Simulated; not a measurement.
# A series of single points on TiAl$_{3}$

System: TiAl$_{3}$ (Cmcm, 8 atoms in the cell).
Method: DFT r2SCAN, scalar-relativistic, plane waves, PAW, no spin polarisation.

The 6 runs differ only in the geometry, by a shift of atoms along one path in a fixed cell. The shift s is measured from run 4: Ti1 moves along the Cartesian direction (0.71, 0.71, 0.00), and Ti2, Al3 and Al4 with it in fixed proportion. The structure derives from a Materials Project entry.

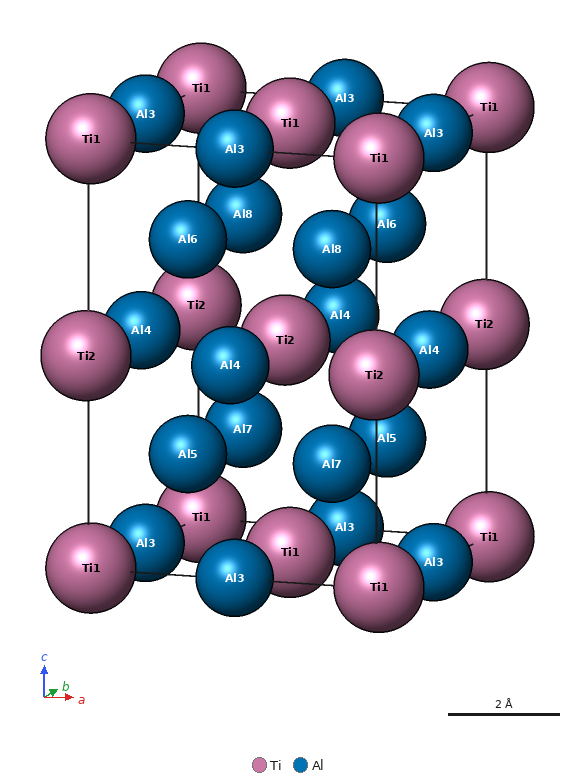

Figure 1. The structure of run 4 (spheres-only view of the cell 2 times as large as that of the calculation, set on its symmetry axes, seen slightly off an axis; atoms are numbered from 1 in the order of the input). An atom can appear more than once, as a periodic image.

### Input of run 4
```yaml
crystal:
  lattice:
    - [3.95567125, 0.0, 0.0]
    - [0.0, 3.95567125, 0.0]
    - [0.0, 0.0, 7.9113425]
  atoms:
    - { symbol: Ti, position: [0.0223447152, 0.0223447152, 0.0] }
    - { symbol: Ti, position: [-0.0223447152, -0.0223447152, 0.5] }
    - { symbol: Al, position: [0.519425298, 0.519425298, 0.0] }
    - { symbol: Al, position: [0.480574702, 0.480574702, 0.5] }
    - { symbol: Al, position: [0.5, 0.0, 0.25] }
    - { symbol: Al, position: [0.5, 0.0, 0.75] }
    - { symbol: Al, position: [0.0, 0.5, 0.25] }
    - { symbol: Al, position: [0.0, 0.5, 0.75] }
basis:
  ecutwfc: 500
kpoints:
  mp_grid: { grid: [12, 12, 6] }
hamiltonian:
  xc: r2scan
scf:
  occupations: { method: gaussian, width: 0.15 }
output:
  forces: true
  stress: true
  eigenvalues: true
```

Command:
```bash
dft run input.yaml --threads 2 --pin off --max-ram 5120MiB --backend cpu --events-out ev --progress --plain --runs-dir out
```

Run 5 differs from it as follows:
```diff
-    - { symbol: Ti, position: [0.0223447152, 0.0223447152, 0.0] }
-    - { symbol: Ti, position: [-0.0223447152, -0.0223447152, 0.5] }
-    - { symbol: Al, position: [0.519425298, 0.519425298, 0.0] }
-    - { symbol: Al, position: [0.480574702, 0.480574702, 0.5] }
+    - { symbol: Ti, position: [0.0268136583, 0.0268136583, 0.0] }
+    - { symbol: Ti, position: [-0.0268136583, -0.0268136583, 0.5] }
+    - { symbol: Al, position: [0.5233103576, 0.5233103576, 0.0] }
+    - { symbol: Al, position: [0.4766896424, 0.4766896424, 0.5] }
```

### Results, with one run withheld

| run | shift s of Ti1 (Å) | free energy per atom, from the lowest run given (meV) | pressure (GPa) | force along the path (eV/Å) |
| --- | --- | --- | --- | --- |
| 1 | −0.3250 | 42.35 | 1.29 | 3.351 |
| 2 | −0.1000 | 0.00 | 0.06 | −0.442 |
| 3 | −0.0500 | 5.50 | 0.22 | −1.317 |
| 4 | 0.0000 | 16.40 | 0.53 | −2.165 |
| 5 | 0.0250 | ? | ? | ? |
| 6 | 0.0500 | 32.47 | 1.00 | −2.968 |

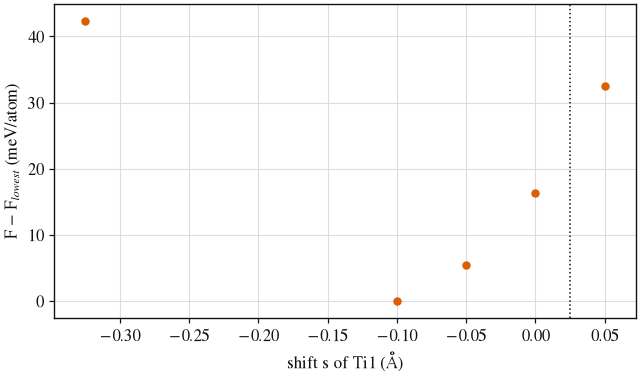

Figure 2. Free energy per atom of the runs given; the dotted line marks run 5.

What should run 5 give?

A cubic polynomial in the coordinate, fitted to the 5 runs given, misses them by at most 0.03 meV per atom. With x = s + 0.0850, it reads F = 1.0894 + 89.447 x + 1070.2 x² − 78.346 x³ (meV per atom). At run 5 it gives 23.77 meV per atom, and the run itself gives 23.81. The slope of the fit gives a force −dF/ds of −2.576 eV/Å along the path (summed over the atoms that move), and the printed forces give −2.573 eV/Å. The fit has its minimum at s = −0.1266 Å.

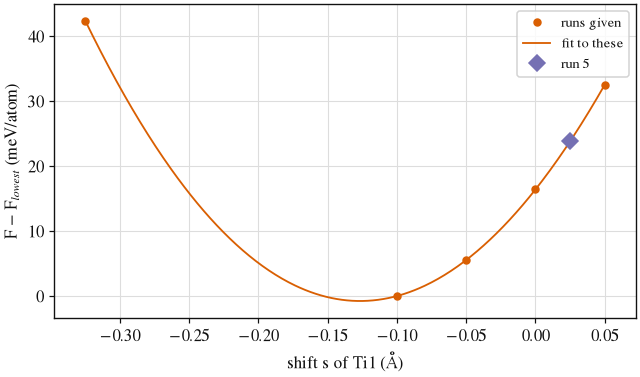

Figure 3. The fit and the withheld run.

### Output, shortened to warnings, some set-up lines, iterations and results (run 5)
```
Basis set: ecut = 500 eV, 3117 PW (Γ), exchange–correlation on 120×120×240 points (64 copies of the dense FFT grid, shifted against one another)
Symmetry: 8 space group operations
k-points: 172 of 864
Initial density: superposition of atomic densities (neutral atoms: chi_scale 0, normalization atom), corrected by the library's trained network
[...]
SCF iter   1: F=—  HF=-8254.222922 eV  |F-HF|=—  |Δ(HF+E_count)|=         —  Δρ=9.42e-3  dr2=1.13e-1  dr2_τ=6.30e-2  ethr=1.77e-3  ⟨swp⟩=6.4  Hψ=24923  notcnv=0
SCF iter   2: F=—  HF=-8254.332542 eV  |F-HF|=—  |Δ(HF+E_count)|=   1.10e-1  Δρ=4.25e-3  dr2=3.18e-2  dr2_τ=3.52e-3  ethr=2.68e-4  ⟨swp⟩=2.0  Hψ=10793  notcnv=0  defer=223
SCF iter   3: F=—  HF=-8254.330488 eV  |F-HF|=—  |Δ(HF+E_count)|=   2.05e-3  Δρ=2.27e-3  dr2=5.95e-3  dr2_τ=1.29e-4  ethr=7.57e-5  ⟨swp⟩=2.0  Hψ=6122  notcnv=0  defer=223
SCF iter   4: F=—  HF=-8254.330030 eV  |F-HF|=—  |Δ(HF+E_count)|=   4.58e-4  Δρ=2.73e-4  dr2=9.04e-5  dr2_τ=8.91e-6  ethr=1.42e-5  ⟨swp⟩=2.5  Hψ=8145  notcnv=0  defer=223
SCF iter   5: F=—  HF=-8254.330083 eV  |F-HF|=—  |Δ(HF+E_count)|=   5.31e-5  Δρ=1.03e-4  dr2=1.48e-5  dr2_τ=8.08e-7  ethr=2.15e-7  ⟨swp⟩=2.0  Hψ=6979  notcnv=0  defer=223
SCF iter   6: F=—  HF=-8254.330083 eV  |F-HF|=—  |Δ(HF+E_count)|=   4.45e-7  Δρ=2.06e-5  dr2=8.74e-7  dr2_τ=2.43e-8  ethr=3.53e-8  ⟨swp⟩=2.0  Hψ=6723  notcnv=0  defer=223
SCF iter   7: F=-8254.330083 eV  HF=-8254.330083 eV  |F-HF|=1.12e-8  |Δ(HF+E_count)|=   1.43e-8  Δρ=5.70e-6  dr2=4.69e-8  dr2_τ=1.90e-9  ethr=2.38e-10  ⟨swp⟩=8.9  Hψ=21323  …
SCF 1 converged in 7 iterations: F = -8254.330083 eV  dr2 = 4.69e-8
SCF converged after 7 iterations
Free energy (F): -8254.330083 eV
Harris-Foulkes:  -8254.330083 eV  (|F-HF|=1.12e-8)
Internal energy: -8254.279469 eV  (E = F + TS)
E sigma→0 (E₀):  -8254.304776 eV
Entropy (-TS):   -0.050614 eV (-6.327 meV/atom)
Fermi energy:    10.514825 eV
--- Per-component energies (eV) ---
  E_band       = -323.762121
  E_kinetic    = 693.688344
  E_local      = -2362.957087  (includes V_loc(G=0)·N_el)
  E_nonlocal   = 76.409192
  E_hartree    = 1043.101309
  E_xc         = -410.232435
  E_vxc        = -457.815370  (∫ρ·V_xc dr)
  E_paw        = -4955.295518  (= ΣΔE_a)
  E_vpaw       = -384.872093  (= ΣTr[D̂ρ^β])
  E_aug_tail   = 0.000185  (compensation charges beyond the density's cutoff)
  E_vtau       = 25.590504  (kinetic-family band-sum trace: ∫τ·v_τ [+ j·A + Jᵃ·Aᵃ] dr)
  E_ewald      = -2338.125896
  E_core_change = -0.867563  (= ΣΔE_core)
  E_smearing   = -0.050614  (= −TS)
  E_closure    = 0.000000  (closes the sum)
  Σ components = -8254.330083   (vs F -8254.330083, Δ=0.00e0)
--- Forces (eV/Å), atoms counted from 1 ---
  atom   1  Ti    -0.63717419    -0.63717419     0.00000000
  atom   2  Ti     0.63717419     0.63717419     0.00000000
  atom   3  Al    -0.31340089    -0.31340089     0.00000000
  atom   4  Al     0.31340089     0.31340089     0.00000000
  atom   5  Al     0.00000000    -0.00000000    -0.00000000
  atom   6  Al     0.00000000    -0.00000000     0.00000000
  atom   7  Al    -0.00000000     0.00000000     0.00000000
  atom   8  Al    -0.00000000     0.00000000    -0.00000000
  max |Σ_I F_I| component: 5.55e-17 eV/Å
--- Stress (GPa, compression-positive) ---
        0.426846       0.022455       0.000000
        0.022455       0.426846       0.000000
        0.000000       0.000000       1.384571
  P = ⅓ Tr σ = 0.7461 GPa (7.461 kbar)
```

Run times: 6 timed runs behind this (r2SCAN single point; inputs of 8 atoms) took 25 to 32 s of wall time each (median 31 s), on 2 threads of Intel Xeon Platinum 8488C (Sapphire Rapids). The hosts were shared, so the times are rough. The program was a development build.
